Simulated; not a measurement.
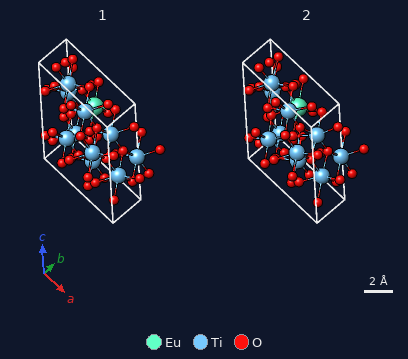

Two geometries of a defect cell of composition EuTi₉O₂₀, drawn at one scale. One is the start of a relaxation, the other its converged end. A ball-and-stick model of the cell of the calculation (origin shifted), seen slightly off an axis.

All numbers below come from DFT PBE+U, scalar-relativistic, plane waves, PAW. (plane-wave cutoff 420 eV; k-point mesh 2 × 2 × 2; occupations gaussian; smearing width 0.02 eV; mesh shifted by (0.5, 0.5, 0.5); U Eu 6.0 eV; collinear spin; atoms relaxed in a fixed cell; force threshold 0.03 eV/Å; at most 40 steps)

Which geometry has the lower energy?

Structure 2 is the relaxed one. Over 13 accepted moves (15 points after the start) the energy falls by 3.781 eV per cell of the calculation. The largest force component goes from 6 to 0.028 eV/Å. The line search rejected the trial steps at points 3, 7 of the run, counted from 0. An O atom moves most: 0.37 Å along [0 −1 −1]. Largest moves by element: O 0.37 Å, Ti 0.18 Å, Eu 0.06 Å. The cell stays as it was. Some distances before and after: Eu–O 2.002 → 2.321 Å, Eu–O 1.946 → 2.174 Å, O–Ti 1.946 → 2.082 Å, Eu–Ti 3.080 → 3.200 Å. Among the angles between lasting bonds that change: Ti–O–Ti 154.9° → 173.1°, O–Ti–O 92.7° → 78.6°, O–Ti–O 92.7° → 79.6°. The run took 8.6 min on 8 threads of Arm Neoverse V1, on a shared host, peak memory 2.2 GiB.

Limits of the set-up: the periodic images lie only 7.7 Å apart, so the values are limited by the cell's size.
